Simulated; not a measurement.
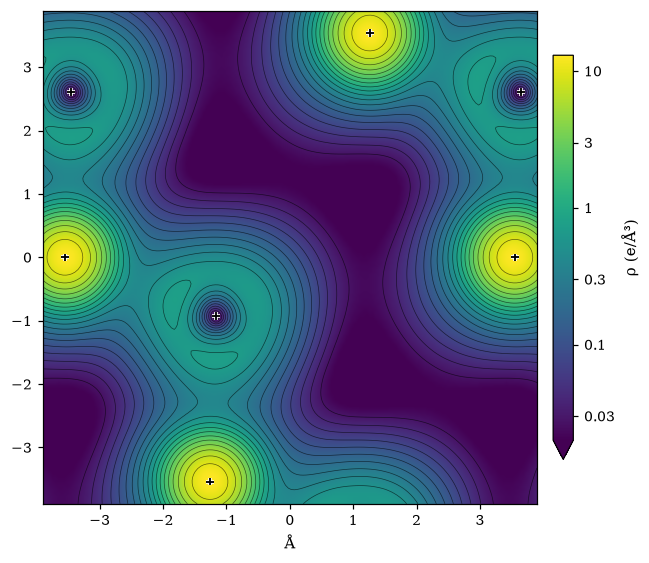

The valence pseudo-density on a plane through atoms (crosses mark nuclei in the plane).

These are results of DFT PBE, scalar-relativistic, plane waves, PAW, not measurements.

Candidates:
A. HfN, a = 4.55 Å, b = 4.55 Å, c = 4.55 Å, α = 90.00°, β = 90.00°, γ = 90.00°. Space group Fm-3m; computed without spin polarisation.
B. InP, a = 7.10 Å, b = 4.21 Å, c = 4.21 Å, α = 90.00°, β = 122.91°, γ = 90.00°. Space group Cm; a cell that goes back to a database of computed crystals (as listed there, or changed since), not necessarily the ambient phase.
C. Ag, a = 3.02 Å, b = 3.02 Å, c = 3.97 Å, α = 90.00°, β = 90.00°, γ = 90.00°. Space group I4/mmm; a structure from a database of computed crystals, not necessarily the ambient phase; changed on purpose from its base cell (biaxial strain in the a-b plane, c and atoms relaxed: +3.0 %).

### Which candidate gave the map?

Candidate B: InP on the (010) plane of the conventional cell, which holds In and P. In–P (2.56 Å): ρ is about 0.44 e/Å³ halfway. In–P (2.61 Å): ρ is about 0.4 e/Å³ halfway.

Wall time of the runs: PBE relaxation (4 atoms), 39 s; PBE cell relaxation (2 runs, 2 atoms), 38 to 76 s each. They ran on one thread of Intel Xeon 6975P-C (Granite Rapids) or Intel Xeon at 2.5 GHz (Skylake/Cascade Lake). Each time covers all that its run computed. The hosts were shared with other jobs. The program was a development build.
